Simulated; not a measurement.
Phonon calculation, with input and output: C (part 2 of 2)

C (R-3m, 10 atoms in the cell); DFT LDA, scalar-relativistic, plane waves, PAW, no spin polarisation; cutoff 420 eV, 12×12×12 k-mesh, Gaussian smearing of 0.05 eV. The structure derives from an entry of the Crystallography Open Database. It belongs to a series of runs on one base structure; here: zone-centre modes of this cell by finite displacements.

Geometry of the input (Å; fractional positions):
```
1.2456  0.7192  10.2539
-1.2456  0.7192  10.2539
0.0000  -1.4383  10.2539
C  0.0248  0.0248  0.0248
C  0.9752  0.9752  0.9752
C  0.1087  0.1087  0.1087
C  0.8913  0.8913  0.8913
C  0.1584  0.1584  0.1584
C  0.8416  0.8416  0.8416
C  0.3749  0.3749  0.3749
C  0.6251  0.6251  0.6251
C  0.4253  0.4253  0.4253
C  0.5747  0.5747  0.5747
```

## What the program printed, continued
```
SCF iter   1: F=—  HF=-2429.845771 eV  |F-HF|=—  |Δ(HF+E_count)|=         —  Δρ=2.05e-4  dr2=8.65e-6  ethr=9.43e-8  ⟨swp⟩=2.6  Hψ=55432  notcnv=0  defer=1520
preconditioner: auto → none  [insulator: Δε(μ)=4.473 eV  Ē_g=17.235 eV  σ=0.050 eV  W_gap=1.00  n_scr=8 (ndim 8)  ℏωp=31.6 eV  f_vac=0.000  D(μ)=0.00/eV (n_scr^D=0)  ε∞_Penn≈4.4]
SCF iter   2: F=—  HF=-2429.845769 eV  |F-HF|=—  |Δ(HF+E_count)|=   2.28e-6  Δρ=8.43e-5  dr2=9.66e-7  ethr=2.16e-8  ⟨swp⟩=2.4  Hψ=19916  notcnv=0  defer=1520
SCF iter   3: F=—  HF=-2429.845833 eV  |F-HF|=—  |Δ(HF+E_count)|=   6.48e-5  Δρ=1.50e-5  dr2=2.47e-8  ethr=2.42e-9  ⟨swp⟩=2.3  Hψ=21026  notcnv=0  defer=1520
SCF iter   4: F=—  HF=-2429.845833 eV  |F-HF|=—  |Δ(HF+E_count)|=   1.09e-8  Δρ=1.89e-6  dr2=1.50e-9  ethr=6.17e-11  ⟨swp⟩=2.5  Hψ=21368  notcnv=0  defer=1520
SCF iter   5: F=—  HF=-2429.845833 eV  |F-HF|=—  |Δ(HF+E_count)|=  1.08e-10  Δρ=4.98e-7  dr2=1.07e-10  ethr=3.74e-12  ⟨swp⟩=2.0  Hψ=19224  notcnv=0  defer=1520
SCF iter   6: F=-2429.845833 eV  HF=-2429.845833 eV  |F-HF|=1.36e-12  |Δ(HF+E_count)|=  5.91e-12  Δρ=1.00e-7  dr2=2.60e-12  ethr=1.00e-12  ⟨swp⟩=4.0  Hψ=39682  notcnv=0
SCF 7 converged in 6 iterations: F = -2429.845833 eV  dr2 = 2.60e-12
iter 1 solved again at ethr=5.62e-6 eV; its pass at ethr=3.10e-3 eV (dr2=2.25e-3 eV) is discarded
SCF iter   1: F=—  HF=-2429.847050 eV  |F-HF|=—  |Δ(HF+E_count)|=         —  Δρ=2.66e-3  dr2=2.30e-3  ethr=5.62e-6  ⟨swp⟩=2.0  Hψ=66842  notcnv=0  defer=1554
preconditioner: auto → none  [insulator: Δε(μ)=4.432 eV  Ē_g=17.233 eV  σ=0.050 eV  W_gap=1.00  n_scr=8 (ndim 8)  ℏωp=31.6 eV  f_vac=0.000  D(μ)=0.00/eV (n_scr^D=0)  ε∞_Penn≈4.4]
SCF iter   2: F=—  HF=-2429.846273 eV  |F-HF|=—  |Δ(HF+E_count)|=   7.77e-4  Δρ=1.03e-3  dr2=2.29e-4  ethr=5.62e-6  ⟨swp⟩=2.7  Hψ=20843  notcnv=0  defer=1554
SCF iter   3: F=—  HF=-2429.846210 eV  |F-HF|=—  |Δ(HF+E_count)|=   6.30e-5  Δρ=2.16e-4  dr2=1.17e-5  ethr=5.71e-7  ⟨swp⟩=2.6  Hψ=22749  notcnv=0  defer=1554
SCF iter   4: F=—  HF=-2429.846209 eV  |F-HF|=—  |Δ(HF+E_count)|=   1.29e-6  Δρ=5.81e-5  dr2=6.12e-7  ethr=2.92e-8  ⟨swp⟩=2.0  Hψ=18057  notcnv=0  defer=1554
SCF iter   5: F=—  HF=-2429.846273 eV  |F-HF|=—  |Δ(HF+E_count)|=   6.39e-5  Δρ=7.43e-6  dr2=1.33e-8  ethr=1.53e-9  ⟨swp⟩=2.6  Hψ=20055  notcnv=0  defer=1554
SCF iter   6: F=—  HF=-2429.846273 eV  |F-HF|=—  |Δ(HF+E_count)|=  5.23e-11  Δρ=1.33e-6  dr2=2.77e-10  ethr=3.33e-11  ⟨swp⟩=2.6  Hψ=20908  notcnv=0  defer=1554
SCF iter   7: F=-2429.846273 eV  HF=-2429.846273 eV  |F-HF|=5.91e-12  |Δ(HF+E_count)|=  2.91e-11  Δρ=1.77e-7  dr2=1.03e-11  ethr=1.00e-12  ⟨swp⟩=4.0  Hψ=42159  notcnv=0
SCF 8 converged in 7 iterations: F = -2429.846273 eV  dr2 = 1.03e-11
iter 1 solved again at ethr=1.01e-7 eV; its pass at ethr=3.10e-3 eV (dr2=4.02e-5 eV) is discarded
SCF iter   1: F=—  HF=-2429.845891 eV  |F-HF|=—  |Δ(HF+E_count)|=         —  Δρ=2.07e-4  dr2=9.25e-6  ethr=1.01e-7  ⟨swp⟩=2.6  Hψ=55521  notcnv=0  defer=1568
preconditioner: auto → none  [insulator: Δε(μ)=4.513 eV  Ē_g=17.235 eV  σ=0.050 eV  W_gap=1.00  n_scr=8 (ndim 8)  ℏωp=31.6 eV  f_vac=0.000  D(μ)=0.00/eV (n_scr^D=0)  ε∞_Penn≈4.4]
SCF iter   2: F=—  HF=-2429.845889 eV  |F-HF|=—  |Δ(HF+E_count)|=   2.06e-6  Δρ=8.56e-5  dr2=1.07e-6  ethr=2.31e-8  ⟨swp⟩=2.7  Hψ=22334  notcnv=0  defer=1568
SCF iter   3: F=—  HF=-2429.845952 eV  |F-HF|=—  |Δ(HF+E_count)|=   6.36e-5  Δρ=1.50e-5  dr2=2.48e-8  ethr=2.67e-9  ⟨swp⟩=2.5  Hψ=22301  notcnv=0  defer=1568
SCF iter   4: F=—  HF=-2429.845952 eV  |F-HF|=—  |Δ(HF+E_count)|=   8.56e-9  Δρ=2.08e-6  dr2=1.68e-9  ethr=6.20e-11  ⟨swp⟩=2.6  Hψ=21798  notcnv=0  defer=1568
SCF iter   5: F=—  HF=-2429.845952 eV  |F-HF|=—  |Δ(HF+E_count)|=  1.49e-10  Δρ=5.59e-7  dr2=1.20e-10  ethr=4.20e-12  ⟨swp⟩=2.0  Hψ=19237  notcnv=0  defer=1568
SCF iter   6: F=-2429.845952 eV  HF=-2429.845952 eV  |F-HF|=1.36e-12  |Δ(HF+E_count)|=  6.82e-12  Δρ=1.12e-7  dr2=2.30e-12  ethr=1.00e-12  ⟨swp⟩=4.0  Hψ=39807  notcnv=0
SCF 9 converged in 6 iterations: F = -2429.845952 eV  dr2 = 2.30e-12
iter 1 solved again at ethr=6.28e-6 eV; its pass at ethr=3.10e-3 eV (dr2=2.51e-3 eV) is discarded
SCF iter   1: F=—  HF=-2429.846863 eV  |F-HF|=—  |Δ(HF+E_count)|=         —  Δρ=2.66e-3  dr2=2.26e-3  ethr=6.28e-6  ⟨swp⟩=2.0  Hψ=66629  notcnv=0  defer=1554
preconditioner: auto → none  [insulator: Δε(μ)=4.499 eV  Ē_g=17.234 eV  σ=0.050 eV  W_gap=1.00  n_scr=8 (ndim 8)  ℏωp=31.6 eV  f_vac=0.000  D(μ)=0.00/eV (n_scr^D=0)  ε∞_Penn≈4.4]
SCF iter   2: F=—  HF=-2429.846091 eV  |F-HF|=—  |Δ(HF+E_count)|=   7.72e-4  Δρ=1.03e-3  dr2=2.30e-4  ethr=5.65e-6  ⟨swp⟩=2.6  Hψ=20286  notcnv=0  defer=1554
SCF iter   3: F=—  HF=-2429.846027 eV  |F-HF|=—  |Δ(HF+E_count)|=   6.37e-5  Δρ=2.17e-4  dr2=1.22e-5  ethr=5.74e-7  ⟨swp⟩=2.6  Hψ=22952  notcnv=0  defer=1554
SCF iter   4: F=—  HF=-2429.846024 eV  |F-HF|=—  |Δ(HF+E_count)|=   2.55e-6  Δρ=5.91e-5  dr2=6.22e-7  ethr=3.06e-8  ⟨swp⟩=2.0  Hψ=18197  notcnv=0  defer=1554
SCF iter   5: F=—  HF=-2429.846089 eV  |F-HF|=—  |Δ(HF+E_count)|=   6.43e-5  Δρ=7.46e-6  dr2=1.40e-8  ethr=1.56e-9  ⟨swp⟩=2.7  Hψ=20387  notcnv=0  defer=1554
SCF iter   6: F=—  HF=-2429.846089 eV  |F-HF|=—  |Δ(HF+E_count)|=  2.66e-10  Δρ=1.35e-6  dr2=2.95e-10  ethr=3.49e-11  ⟨swp⟩=2.5  Hψ=20670  notcnv=0  defer=1554
SCF iter   7: F=-2429.846089 eV  HF=-2429.846089 eV  |F-HF|=8.19e-12  |Δ(HF+E_count)|=  3.00e-11  Δρ=1.95e-7  dr2=1.38e-11  ethr=1.00e-12  ⟨swp⟩=4.1  Hψ=42072  notcnv=0
SCF 10 converged in 7 iterations: F = -2429.846089 eV  dr2 = 1.38e-11
iter 1 solved again at ethr=9.24e-8 eV; its pass at ethr=3.10e-3 eV (dr2=3.70e-5 eV) is discarded
SCF iter   1: F=—  HF=-2429.846073 eV  |F-HF|=—  |Δ(HF+E_count)|=         —  Δρ=1.99e-4  dr2=8.05e-6  ethr=9.24e-8  ⟨swp⟩=2.6  Hψ=55526  notcnv=0  defer=1552
preconditioner: auto → none  [insulator: Δε(μ)=4.451 eV  Ē_g=17.234 eV  σ=0.050 eV  W_gap=1.00  n_scr=8 (ndim 8)  ℏωp=31.6 eV  f_vac=0.000  D(μ)=0.00/eV (n_scr^D=0)  ε∞_Penn≈4.4]
SCF iter   2: F=—  HF=-2429.846071 eV  |F-HF|=—  |Δ(HF+E_count)|=   1.64e-6  Δρ=8.26e-5  dr2=9.12e-7  ethr=2.01e-8  ⟨swp⟩=2.7  Hψ=21363  notcnv=0  defer=1552
SCF iter   3: F=—  HF=-2429.846135 eV  |F-HF|=—  |Δ(HF+E_count)|=   6.39e-5  Δρ=1.50e-5  dr2=2.42e-8  ethr=2.28e-9  ⟨swp⟩=2.6  Hψ=21765  notcnv=0  defer=1552
SCF iter   4: F=—  HF=-2429.846135 eV  |F-HF|=—  |Δ(HF+E_count)|=   1.05e-8  Δρ=1.95e-6  dr2=1.59e-9  ethr=6.06e-11  ⟨swp⟩=2.6  Hψ=21440  notcnv=0  defer=1552
SCF iter   5: F=—  HF=-2429.846135 eV  |F-HF|=—  |Δ(HF+E_count)|=  1.26e-10  Δρ=5.26e-7  dr2=1.09e-10  ethr=3.97e-12  ⟨swp⟩=2.0  Hψ=19195  notcnv=0  defer=1552
SCF iter   6: F=-2429.846135 eV  HF=-2429.846135 eV  |F-HF|=4.55e-13  |Δ(HF+E_count)|=  9.09e-13  Δρ=1.01e-7  dr2=2.52e-12  ethr=1.00e-12  ⟨swp⟩=4.0  Hψ=39633  notcnv=0
SCF 11 converged in 6 iterations: F = -2429.846135 eV  dr2 = 2.52e-12
SCF converged after 7 iterations
Free energy (F): -2429.854484 eV
Harris-Foulkes:  -2429.854484 eV  (|F-HF|=5.55e-11)
Internal energy: -2429.854484 eV  (E = F + TS)
E sigma→0 (E₀):  -2429.854484 eV
Fermi energy:    15.964755 eV
--- Per-component energies (eV) ---
  E_band       = 179.775810
  E_kinetic    = 932.130063
  E_local      = -613.410367  (includes V_loc(G=0)·N_el)
  E_nonlocal   = 278.931795
  E_hartree    = 131.800032
  E_xc         = -486.047092
  E_vxc        = -605.149081  (∫ρ·V_xc dr)
  E_paw        = -918.471888  (= ΣΔE_a)
  E_vpaw       = -76.326823  (= ΣTr[D̂ρ^β])
  E_aug_tail   = 0.000096  (compensation charges beyond the density's cutoff)
  E_ewald      = -1755.415448
  E_core_change = 0.628325  (= ΣΔE_core)
  E_smearing   = -0.000000  (= −TS)
  E_closure    = -0.000000  (closes the sum)
  Σ components = -2429.854484   (vs F -2429.854484, Δ=0.00e0)
--- Forces (eV/Å), atoms counted from 1 ---
  atom   1  C      0.00000000    -0.00000000    -0.00156353
  atom   2  C      0.00000000     0.00000000     0.00156353
  atom   3  C      0.00000000     0.00000000     0.00093653
  atom   4  C      0.00000000    -0.00000000    -0.00093653
  atom   5  C      0.00000000     0.00000000     0.00012548
  atom   6  C      0.00000000    -0.00000000    -0.00012548
  atom   7  C      0.00000000     0.00000000     0.00083601
  atom   8  C      0.00000000    -0.00000000    -0.00083601
  atom   9  C      0.00000000    -0.00000000    -0.00084671
  atom  10  C      0.00000000     0.00000000     0.00084671
  max |Σ_I F_I| component: 9.25e-18 eV/Å
--- Band table (eV; the first three rows and the last of 189) ---
  k-point 0: bands = ["-8.1419", "-7.0670", "-6.9931", "-3.8292", "-3.8082", "1.9226", "1.9495", "8.5495", "8.5865", "10.8998", "10.8998", "10.9151", "10.9151", "12.2760", "12.2760", "12.3666", "12.3666", "13.4987", "13.6967", "13.6967", "19.0690", "19.0690", "19.2112", "20.5169", "20.5169", "20.9776", "20.9776", "21.2810", "21.6230", "22.3292"]
  k-point 1: bands = ["-7.9663", "-6.9276", "-6.7848", "-3.7656", "-3.5420", "1.9230", "2.2464", "8.4285", "8.8009", "9.9752", "10.1535", "10.4845", "10.5697", "11.3438", "11.7564", "11.9229", "12.1097", "12.9523", "13.2348", "13.4190", "19.2047", "19.4742", "19.5209", "20.3323", "20.9637", "20.9947", "21.4113", "21.6702", "22.0384", "22.2948"]
  k-point 2: bands = ["-7.4411", "-6.4634", "-6.2096", "-3.3814", "-2.9424", "2.2056", "2.8276", "7.8656", "8.2046", "8.3622", "9.0137", "9.4169", "9.6212", "9.7399", "10.1922", "11.1517", "11.2457", "11.4098", "12.5646", "12.7338", "19.0662", "19.5883", "20.1778", "20.4142", "20.9370", "21.6922", "22.1611", "22.5251", "22.5469", "22.8850"]
  k-point 188: bands = ["-7.8794", "-7.8466", "-5.6937", "-5.6285", "-2.2241", "-0.1199", "5.0869", "5.1567", "10.7123", "10.7123", "11.4427", "11.4427", "11.4990", "11.4990", "11.8020", "11.8208", "13.2137", "13.2137", "13.2613", "13.2613", "19.5638", "19.5638", "19.6692", "19.6692", "20.1402", "20.1986", "21.5042", "21.5042", "22.0636", "22.1335"]
--- Phonons: 10 displaced members + reference (amplitude 0.02 Å, Σ member SCF iterations 65) ---
  symmetry images taken by strict's conditions (phonons.symmetry_images: auto; settled by no image being taken that strict refuses)
  ASR residual: 1.247e-3 → 0.000e0 eV/Å²; symmetrization residual: 9.948e-4 eV/Å²
  largest component of a force at the reference: 1.6e-3 eV/Å
  ASR residual per site (eV/Å²): 3.59e-4 3.59e-4 9.89e-4 9.89e-4 1.21e-4 1.21e-4 1.25e-3 1.25e-3 8.22e-4 8.22e-4
  Γ frequencies (cm⁻¹): 0.00 0.00 0.00 336.62 336.62 348.19 348.19 518.05 518.05 523.81 523.81 583.69 590.28 998.45 999.02 1232.14 1232.14 1237.01 1237.01 1282.08 1284.05 1284.05 1284.63 1287.71 1287.71 1314.42 1316.33 1324.75 1324.75 1335.32
  density of states and harmonic sums: on the 28×28×28 q-mesh, interpolated from the force constants of a 1×1×1 supercell (no non-analytic term)
  largest difference from the sums on the solved wave vectors: F 2.08e-1 eV, S 1.21e-4 and C_V 2.47e-4 eV/K
  zero-point energy: 1.764341 eV/cell   skipped modes (ω ≤ 0): 3   left out of the sums: 4.56e-6 of the cell's modes: C_V's classical limit lies that fraction below 3 k_B per atom; for a crystal, a wire or a layer, F and S can be off by more, and a phonons.interpolated_qmesh denser along its periods is the remedy for the sampling
```

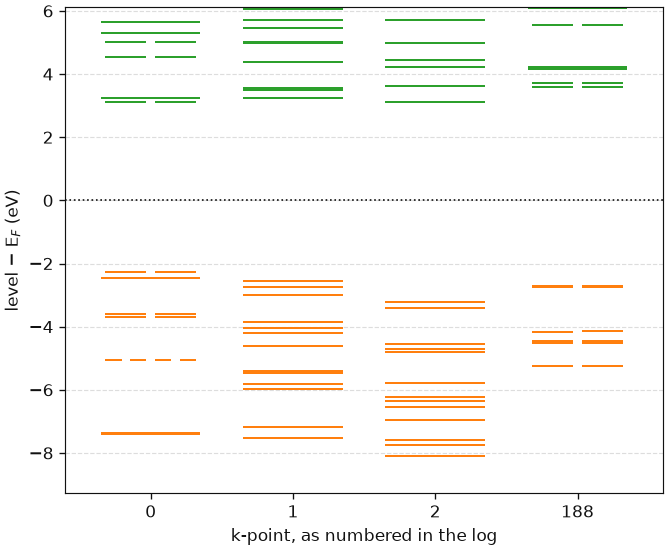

**Figure 1.** Kohn–Sham levels near the Fermi level (dotted) at the few k-points that the log prints; levels within 0.02 eV of each other stand side by side. Among these points the highest filled and lowest empty levels are 5.37 eV apart; the gap on the full mesh, 4.54 eV, has an edge at a point that isn't printed.

## Summary

```tsv
quantity	value
outcome	converged
space group (tolerance 0.01 Å)	R-3m (166)
electrons treated	40
free energy	−2429.8545 eV
Fermi energy	15.965 eV
gap on the k-point mesh	4.54 eV
largest force (length of the vector)	0.002 eV/Å
hardware	2 threads of Intel Xeon (Sapphire Rapids), 192 GiB of memory available, shared host
wall time	5.2 min (CPU time 10 min)
peak memory	1.1 GiB
```
